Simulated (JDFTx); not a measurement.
**Run report: Sr$_{2}$SnO$_{4}$, geometry relaxation (part 2 of 3)**

Continued. System: Sr$_{2}$SnO$_{4}$ (7 atoms in the cell). Method: Kohn-Sham DFT of a periodic cell, PBEsol, PseudoDojo-SR-PBEsol-0.4.1-standard, no spin polarisation (JDFTx 1.7.0 (patched build)); cutoff 1142.88 eV, 4×4×4 k-mesh, fermi-dirac of 0.05 eV. The structure derives from an entry of the Crystallography Open Database.

Geometry of the input (Å; fractional positions):
```
-2.0185  2.0185  6.2650
2.0185  -2.0185  6.2650
2.0185  2.0185  -6.2650
Sn 0.0000  0.0000  0.0000
Sr 0.6470  0.6470  0.0000
Sr 0.3530  0.3530  -0.0000
O  0.5000  0.0000  0.5000
O  0.0000  0.5000  0.5000
O  0.8470  0.8470  -0.0000
O  0.1530  0.1530  0.0000
```

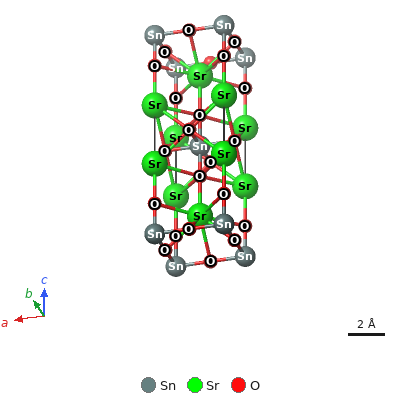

Figure 1. The starting structure (ball-and-stick view of the cell 2 times as large as that of the calculation, set on its symmetry axes, seen at an oblique angle).

Output, continued:
```
Setting wave functions to eigenvectors of Hamiltonian
# Lattice vectors:
R =
[     -3.82416      3.82416      3.82416  ]
[      3.82416     -3.82416      3.82416  ]
[      11.9251      11.9251     -11.9251  ]
unit cell volume = 697.578

# Strain tensor in Cartesian coordinates:
[   0.00255559            0            0  ]
[            0   0.00255559            0  ]
[            0            0    0.0072583  ]

# Stress tensor in Cartesian coordinates [Eh/a0^3]:
[ -3.58484e-05            0            0  ]
[            0 -3.58484e-05            0  ]
[            0            0 -5.83434e-05  ]

# Ionic positions in lattice coordinates:
ion Sn  -0.000000000000000   0.000000000000000   0.000000000000000 1
ion Sr   0.646416472107133   0.646416472107133  -0.000000000000000 1
ion Sr   0.353583527892867   0.353583527892867   0.000000000000000 1
ion O   0.500000000000000   0.000000000000000   0.500000000000000 1
ion O  -0.000000000000000   0.500000000000000   0.500000000000000 1
ion O   0.839734883366863   0.839734883366863   0.000000000000000 1
ion O   0.160265116633137   0.160265116633137  -0.000000000000000 1

# Forces in Cartesian coordinates:
force Sn   0.000000000000000   0.000000000000000  -0.000000000000000 1
force Sr  -0.000000000000001  -0.000000000000001  -0.001080969857638 1
force Sr   0.000000000000003   0.000000000000002   0.001080969857639 1
force O   0.000000000000000   0.000000000000000   0.000000000000000 1
force O  -0.000000000000000  -0.000000000000000   0.000000000000000 1
force O   0.000000000000000   0.000000000000002  -0.020741480495634 1
force O  -0.000000000000001  -0.000000000000001   0.020741480495635 1

# Energy components:
   Eewald =     -143.0501614394941612
       EH =       52.4028893718750837
     Eloc =     -154.9591420808156101
      Enl =      -22.7895002656955228
      Exc =      -55.2615374497163288
 Exc_core =       19.3690551096935728
       KE =      110.3878316991774824
-------------------------------------
     Etot =     -193.9005650549754591
       TS =        0.0000000000000007
-------------------------------------
        F =     -193.9005650549754591

LatticeMinimize: Iter:   2  F: -193.900565054975459  |grad|_K:  3.000e-02  alpha:  8.248e-01  linmin: -5.019e-01

#--- Lowdin population analysis ---
# oxidation-state Sn +1.476
# oxidation-state Sr +1.723 +1.723
# oxidation-state O -1.000 -1.000 -1.117 -1.117

-------- Electronic minimization -----------
Will mix electronic density at each iteration.
	FillingsUpdate:  mu: +0.375614242  nElectrons: 58.000000
	FillingsUpdate:  mu: +0.383858887  nElectrons: 58.000000
SCF: Cycle:  0   F: -193.823813459280956   dF: -2.123e-01   |Residual|: 2.617e-01   |deigs|: 9.374e-03
	FillingsUpdate:  mu: +0.376221272  nElectrons: 58.000000
SCF: Cycle:  1   F: -193.879210479817374   dF: -5.540e-02   |Residual|: 1.114e-01   |deigs|: 1.061e-02
	FillingsUpdate:  mu: +0.374009824  nElectrons: 58.000000
[... 12 further cycles ...]
SCF: Cycle: 14   F: -193.902473494773034   dF: -8.626e-10   |Residual|: 1.358e-06   |deigs|: 3.212e-06
	FillingsUpdate:  mu: +0.370735612  nElectrons: 58.000000
SCF: Cycle: 15   F: -193.902473495123502   dF: -3.505e-10   |Residual|: 1.082e-06   |deigs|: 3.161e-06
SCF: Converged (|Delta E|<1.000000e-09 for 2 iters).

Setting wave functions to eigenvectors of Hamiltonian
# Lattice vectors:
R =
[     -3.82873      3.82873      3.82873  ]
[      3.82873     -3.82873      3.82873  ]
[      11.9194      11.9194     -11.9194  ]
unit cell volume = 698.917

# Strain tensor in Cartesian coordinates:
[   0.00375484            0            0  ]
[            0   0.00375484            0  ]
[            0            0    0.0067811  ]

# Stress tensor in Cartesian coordinates [Eh/a0^3]:
[ -1.48286e-05            0            0  ]
[            0 -1.48286e-05            0  ]
[            0            0   2.2032e-05  ]

# Ionic positions in lattice coordinates:
ion Sn   0.000000000000000  -0.000000000000000   0.000000000000000 1
ion Sr   0.646376136668663   0.646376136668663  -0.000000000000000 1
ion Sr   0.353623863331336   0.353623863331336   0.000000000000000 1
ion O   0.500000000000000  -0.000000000000000   0.500000000000000 1
ion O   0.000000000000000   0.500000000000000   0.500000000000000 1
ion O   0.836745337819681   0.836745337819681  -0.000000000000000 1
ion O   0.163254662180319   0.163254662180319  -0.000000000000000 1

# Forces in Cartesian coordinates:
force Sn  -0.000000000000000   0.000000000000000   0.000000000000000 1
force Sr  -0.000000000000002  -0.000000000000002  -0.000151980243127 1
force Sr  -0.000000000000001  -0.000000000000002   0.000151980243127 1
force O  -0.000000000000000  -0.000000000000000  -0.000000000000000 1
force O  -0.000000000000000  -0.000000000000000   0.000000000000000 1
force O   0.000000000000002   0.000000000000001  -0.005771503829486 1
force O   0.000000000000000   0.000000000000000   0.005771503829487 1

# Energy components:
   Eewald =     -143.6953374473511928
       EH =       51.6478954269260839
     Eloc =     -153.5313419655917926
      Enl =      -22.7674094227847199
      Exc =      -55.2431617125192105
 Exc_core =       19.3690550761728204
       KE =      110.3178265500245772
-------------------------------------
     Etot =     -193.9024734951235018
       TS =        0.0000000000000023
-------------------------------------
        F =     -193.9024734951235018

LatticeMinimize: Iter:   3  F: -193.902473495123502  |grad|_K:  8.512e-03  alpha:  1.000e+00  linmin: -3.724e-01

#--- Lowdin population analysis ---
# oxidation-state Sn +1.463
# oxidation-state Sr +1.725 +1.725
# oxidation-state O -0.996 -0.996 -1.117 -1.117

-------- Electronic minimization -----------
Will mix electronic density at each iteration.
	FillingsUpdate:  mu: +0.370735612  nElectrons: 58.000000
	FillingsUpdate:  mu: +0.374894038  nElectrons: 58.000000
SCF: Cycle:  0   F: -193.890052877191295   dF: -3.124e-02   |Residual|: 1.023e-01   |deigs|: 1.528e-03
	FillingsUpdate:  mu: +0.372043049  nElectrons: 58.000000
SCF: Cycle:  1   F: -193.899198322139966   dF: -9.145e-03   |Residual|: 4.218e-02   |deigs|: 4.328e-03
	FillingsUpdate:  mu: +0.370929887  nElectrons: 58.000000
[... 11 further cycles ...]
SCF: Cycle: 13   F: -193.902710914197371   dF: -6.710e-10   |Residual|: 1.826e-05   |deigs|: 3.818e-06
	FillingsUpdate:  mu: +0.370159186  nElectrons: 58.000000
SCF: Cycle: 14   F: -193.902710914722093   dF: -5.247e-10   |Residual|: 1.660e-05   |deigs|: 4.007e-06
SCF: Converged (|Delta E|<1.000000e-09 for 2 iters).

Setting wave functions to eigenvectors of Hamiltonian
# Lattice vectors:
R =
[      -3.8315       3.8315       3.8315  ]
[       3.8315      -3.8315       3.8315  ]
[      11.8929      11.8929     -11.8929  ]
unit cell volume = 698.368

# Strain tensor in Cartesian coordinates:
[   0.00447972            0            0  ]
[            0   0.00447972            0  ]
[            0            0   0.00453912  ]

# Stress tensor in Cartesian coordinates [Eh/a0^3]:
[ -9.77374e-06            0            0  ]
[            0 -9.77374e-06            0  ]
[            0            0  2.88371e-05  ]

# Ionic positions in lattice coordinates:
ion Sn   0.000000000000000  -0.000000000000000   0.000000000000000 1
ion Sr   0.646397594040744   0.646397594040744   0.000000000000000 1
ion Sr   0.353602405959256   0.353602405959256   0.000000000000000 1
ion O   0.500000000000000  -0.000000000000000   0.500000000000000 1
ion O   0.000000000000000   0.500000000000000   0.500000000000000 1
ion O   0.835592505674365   0.835592505674365  -0.000000000000000 1
ion O   0.164407494325635   0.164407494325635  -0.000000000000000 1

# Forces in Cartesian coordinates:
force Sn   0.000000000000000   0.000000000000000  -0.000000000000000 1
force Sr   0.000000000000001   0.000000000000002  -0.000404630479136 1
force Sr  -0.000000000000002   0.000000000000000   0.000404630479138 1
force O  -0.000000000000000  -0.000000000000000  -0.000000000000000 1
force O   0.000000000000000   0.000000000000000   0.000000000000000 1
force O  -0.000000000000002  -0.000000000000003  -0.000955171865623 1
force O  -0.000000000000002  -0.000000000000001   0.000955171865623 1

# Energy components:
   Eewald =     -144.0356073029941228
       EH =       51.3122492192842330
     Eloc =     -152.8530453092193113
      Enl =      -22.7612748554281730
      Exc =      -55.2407275773198947
 Exc_core =       19.3690550556620558
       KE =      110.3066398552930991
-------------------------------------
     Etot =     -193.9027109147220926
       TS =        0.0000000000000034
-------------------------------------
        F =     -193.9027109147220926

LatticeMinimize: Iter:   4  F: -193.902710914722093  |grad|_K:  2.923e-03  alpha:  1.000e+00  linmin: -1.225e-01

#--- Lowdin population analysis ---
# oxidation-state Sn +1.459
# oxidation-state Sr +1.726 +1.726
# oxidation-state O -0.995 -0.995 -1.117 -1.117

-------- Electronic minimization -----------
Will mix electronic density at each iteration.
	FillingsUpdate:  mu: +0.370159186  nElectrons: 58.000000
	FillingsUpdate:  mu: +0.370290191  nElectrons: 58.000000
SCF: Cycle:  0   F: -193.902747804623061   dF: -3.800e-05   |Residual|: 3.076e-03   |deigs|: 1.398e-05
	FillingsUpdate:  mu: +0.370508460  nElectrons: 58.000000
SCF: Cycle:  1   F: -193.902756693172563   dF: -8.889e-06   |Residual|: 1.108e-03   |deigs|: 1.612e-04
	FillingsUpdate:  mu: +0.370515101  nElectrons: 58.000000
[... 6 further cycles ...]
SCF: Cycle:  8   F: -193.902760749224939   dF: -4.190e-10   |Residual|: 1.134e-06   |deigs|: 5.315e-06
	FillingsUpdate:  mu: +0.370545769  nElectrons: 58.000000
SCF: Cycle:  9   F: -193.902760749343145   dF: -1.182e-10   |Residual|: 6.384e-07   |deigs|: 1.453e-06
SCF: Converged (|Delta E|<1.000000e-09 for 2 iters).

Setting wave functions to eigenvectors of Hamiltonian
# Lattice vectors:
R =
[     -3.83374      3.83374      3.83374  ]
[      3.83374     -3.83374      3.83374  ]
[      11.8694      11.8694     -11.8694  ]
unit cell volume = 697.806

# Strain tensor in Cartesian coordinates:
[   0.00506821            0            0  ]
[            0   0.00506821            0  ]
[            0            0   0.00255534  ]

# Stress tensor in Cartesian coordinates [Eh/a0^3]:
[ -9.19475e-06            0            0  ]
[            0 -9.19475e-06            0  ]
[            0            0  1.82208e-05  ]

# Ionic positions in lattice coordinates:
ion Sn   0.000000000000000  -0.000000000000000   0.000000000000000 1
ion Sr   0.646297041641530   0.646297041641530  -0.000000000000000 1
ion Sr   0.353702958358470   0.353702958358470   0.000000000000000 1
ion O   0.500000000000000  -0.000000000000000   0.500000000000000 1
ion O   0.000000000000000   0.500000000000000   0.500000000000000 1
ion O   0.835351479737685   0.835351479737685  -0.000000000000000 1
ion O   0.164648520262315   0.164648520262315  -0.000000000000000 1

# Forces in Cartesian coordinates:
force Sn   0.000000000000000   0.000000000000000   0.000000000000000 1
force Sr   0.000000000000000   0.000000000000000  -0.000369696236177 1
force Sr  -0.000000000000001  -0.000000000000000   0.000369696236176 1
force O  -0.000000000000000   0.000000000000000  -0.000000000000000 1
force O   0.000000000000000  -0.000000000000000   0.000000000000000 1
force O   0.000000000000000   0.000000000000000  -0.000380421481772 1
force O   0.000000000000000   0.000000000000002   0.000380421481772 1

# Energy components:
   Eewald =     -144.1365531052508686
       EH =       51.2309426984557987
     Eloc =     -152.6739127102603106
      Enl =      -22.7605907718187197
      Exc =      -55.2422638039822402
 Exc_core =       19.3690550470525835
       KE =      110.3105618964605839
-------------------------------------
     Etot =     -193.9027607493431447
       TS =        0.0000000000000033
-------------------------------------
        F =     -193.9027607493431447

LatticeMinimize: Iter:   5  F: -193.902760749343145  |grad|_K:  1.921e-03  alpha:  1.000e+00  linmin: -2.741e-01

#--- Lowdin population analysis ---
# oxidation-state Sn +1.458
# oxidation-state Sr +1.727 +1.727
# oxidation-state O -0.996 -0.996 -1.117 -1.117

-------- Electronic minimization -----------
Will mix electronic density at each iteration.
	FillingsUpdate:  mu: +0.370545769  nElectrons: 58.000000
	FillingsUpdate:  mu: +0.370421614  nElectrons: 58.000000
SCF: Cycle:  0   F: -193.902784031183103   dF: -5.650e-05   |Residual|: 3.117e-03   |deigs|: 2.147e-05
	FillingsUpdate:  mu: +0.370572948  nElectrons: 58.000000
SCF: Cycle:  1   F: -193.902793769884966   dF: -9.739e-06   |Residual|: 1.084e-03   |deigs|: 1.480e-04
	FillingsUpdate:  mu: +0.370560930  nElectrons: 58.000000
[... 6 further cycles ...]
SCF: Cycle:  8   F: -193.902799192316479   dF: -5.408e-10   |Residual|: 2.288e-06   |deigs|: 2.368e-06
	FillingsUpdate:  mu: +0.370594838  nElectrons: 58.000000
SCF: Cycle:  9   F: -193.902799192505540   dF: -1.891e-10   |Residual|: 8.684e-07   |deigs|: 2.047e-06
SCF: Converged (|Delta E|<1.000000e-09 for 2 iters).

Setting wave functions to eigenvectors of Hamiltonian
# Lattice vectors:
R =
[     -3.83915      3.83915      3.83915  ]
[      3.83915     -3.83915      3.83915  ]
[      11.8369      11.8369     -11.8369  ]
unit cell volume = 697.858

# Strain tensor in Cartesian coordinates:
[   0.00648589            0            0  ]
[            0   0.00648589            0  ]
[            0            0  -0.00019243  ]

# Stress tensor in Cartesian coordinates [Eh/a0^3]:
[ -3.67159e-06            0            0  ]
[            0 -3.67159e-06            0  ]
[            0            0  3.11637e-06  ]

# Ionic positions in lattice coordinates:
ion Sn   0.000000000000000  -0.000000000000000   0.000000000000000 1
ion Sr   0.646032654712666   0.646032654712666   0.000000000000000 1
ion Sr   0.353967345287334   0.353967345287334  -0.000000000000000 1
ion O   0.500000000000000  -0.000000000000000   0.500000000000000 1
ion O   0.000000000000000   0.500000000000000   0.500000000000000 1
ion O   0.835241003953869   0.835241003953869  -0.000000000000000 1
ion O   0.164758996046131   0.164758996046131  -0.000000000000000 1

# Forces in Cartesian coordinates:
force Sn  -0.000000000000000   0.000000000000000  -0.000000000000000 1
force Sr   0.000000000000000  -0.000000000000001  -0.000099342333821 1
force Sr  -0.000000000000001  -0.000000000000001   0.000099342333821 1
force O  -0.000000000000000   0.000000000000000  -0.000000000000000 1
force O   0.000000000000000   0.000000000000000  -0.000000000000000 1
force O   0.000000000000002   0.000000000000003  -0.000537141799086 1
force O   0.000000000000001   0.000000000000001   0.000537141799087 1

# Energy components:
   Eewald =     -144.1495680095434579
       EH =       51.2141944291711511
     Eloc =     -152.6455751456312555
      Enl =      -22.7588678486938853
      Exc =      -55.2428299264974640
 Exc_core =       19.3690550389017915
       KE =      110.3107922697875978
-------------------------------------
     Etot =     -193.9027991925055403
       TS =        0.0000000000000033
-------------------------------------
        F =     -193.9027991925055403

LatticeMinimize: Iter:   6  F: -193.902799192505540  |grad|_K:  9.087e-04  alpha:  1.000e+00  linmin: -3.937e-01

#--- Lowdin population analysis ---
# oxidation-state Sn +1.457
# oxidation-state Sr +1.727 +1.727
# oxidation-state O -0.997 -0.997 -1.116 -1.116

-------- Electronic minimization -----------
Will mix electronic density at each iteration.
	FillingsUpdate:  mu: +0.370594838  nElectrons: 58.000000
	FillingsUpdate:  mu: +0.369843369  nElectrons: 58.000000
SCF: Cycle:  0   F: -193.902795192754553   dF: -1.368e-05   |Residual|: 2.052e-03   |deigs|: 8.060e-06
	FillingsUpdate:  mu: +0.369781348  nElectrons: 58.000000
SCF: Cycle:  1   F: -193.902800979217716   dF: -5.786e-06   |Residual|: 8.066e-04   |deigs|: 1.473e-04
	FillingsUpdate:  mu: +0.369818056  nElectrons: 58.000000
[... 5 further cycles ...]
SCF: Cycle:  7   F: -193.902803508513330   dF: -6.558e-10   |Residual|: 4.679e-06   |deigs|: 2.058e-06
	FillingsUpdate:  mu: +0.369860415  nElectrons: 58.000000
SCF: Cycle:  8   F: -193.902803508674452   dF: -1.611e-10   |Residual|: 2.670e-06   |deigs|: 1.249e-06
SCF: Converged (|Delta E|<1.000000e-09 for 2 iters).

Setting wave functions to eigenvectors of Hamiltonian
# Lattice vectors:
R =
[     -3.84217      3.84217      3.84217  ]
[      3.84217     -3.84217      3.84217  ]
[      11.8296      11.8296     -11.8296  ]
unit cell volume = 698.528

# Strain tensor in Cartesian coordinates:
[   0.00727587            0            0  ]
[            0   0.00727587            0  ]
[            0            0 -0.000801301  ]

# Stress tensor in Cartesian coordinates [Eh/a0^3]:
[  2.11435e-06            0            0  ]
[            0  2.11435e-06            0  ]
[            0            0  5.26442e-06  ]

# Ionic positions in lattice coordinates:
ion Sn   0.000000000000000  -0.000000000000000   0.000000000000000 1
ion Sr   0.645918304038122   0.645918304038122   0.000000000000000 1
ion Sr   0.354081695961878   0.354081695961878  -0.000000000000000 1
ion O   0.500000000000000  -0.000000000000000   0.500000000000000 1
ion O   0.000000000000000   0.500000000000000   0.500000000000000 1
ion O   0.835090205775545   0.835090205775545  -0.000000000000000 1
ion O   0.164909794224455   0.164909794224455  -0.000000000000000 1

# Forces in Cartesian coordinates:
force Sn  -0.000000000000000  -0.000000000000000   0.000000000000000 1
force Sr   0.000000000000000  -0.000000000000001   0.000085321218935 1
force Sr   0.000000000000002   0.000000000000002  -0.000085321218935 1
force O   0.000000000000000   0.000000000000000  -0.000000000000000 1
force O  -0.000000000000000  -0.000000000000000  -0.000000000000000 1
force O  -0.000000000000002  -0.000000000000002   0.000066876637568 1
force O   0.000000000000000  -0.000000000000000  -0.000066876637568 1

# Energy components:
   Eewald =     -144.1288499723410439
       EH =       51.2046180024250219
     Eloc =     -152.6529600327505420
      Enl =      -22.7561091325546627
      Exc =      -55.2404246572207782
 Exc_core =       19.3690550127286336
       KE =      110.3018672710389581
-------------------------------------
     Etot =     -193.9028035086744524
       TS =        0.0000000000000038
-------------------------------------
        F =     -193.9028035086744524

LatticeMinimize: Iter:   7  F: -193.902803508674452  |grad|_K:  5.028e-04  alpha:  1.000e+00  linmin:  3.725e-02

#--- Lowdin population analysis ---
# oxidation-state Sn +1.456
# oxidation-state Sr +1.728 +1.728
# oxidation-state O -0.997 -0.997 -1.115 -1.115
```

Run time: the PBEsol cell relaxation behind this (7 atoms in its input) took 39 min on 2 threads of Arm Neoverse V1. The command was `jdftx -c 2 -i Sr2SnO4.in -o Sr2SnO4.out`. The host was shared with other jobs, which can slow a run.
